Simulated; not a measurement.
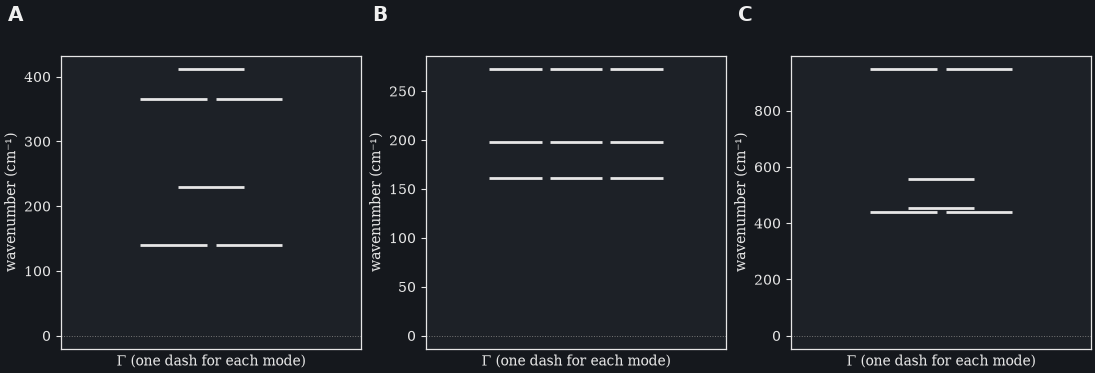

Each panel shows the zone-centre optical phonon frequencies (the three acoustic modes are left out) for one of these solids: CrB₂, P6/mmm (No. 191), 7.2 Å³/atom; Cu₃Pd, Pm-3m (No. 221), 11.6 Å³/atom; Y₂C, R-3m (No. 166), 21.7 Å³/atom.

Calculation: harmonic phonon frequencies at the zone centre with atoms at rest in the given cell, without the long-range term of polar modes, the three translations left out, imaginary frequencies are negative; plane waves with PAW datasets, Γ-centred k mesh. Level: LDA, no spin polarisation.

**Which panel belongs to which solid?**

A is Y₂C (modes from 139.9 to 411.6 cm⁻¹); B is Cu₃Pd (modes from 161.5 to 272.4 cm⁻¹); C is CrB₂ (modes from 441.3 to 947.6 cm⁻¹).

For CrB₂, limits of the calculation: metal sensitive to the k mesh; no spin polarisation, a magnetic state may lie lower.

For Cu₃Pd, limits of the calculation: metal sensitive to the k mesh.

For Y₂C, limits of the calculation: metal sensitive to the k mesh.

Run times: 3 timed runs behind this (LDA phonon) took 2.4 to 5.4 min of wall time each, on one thread of various AMD EPYC and Arm Neoverse processors. The hosts were shared with other jobs. The program was a development build.
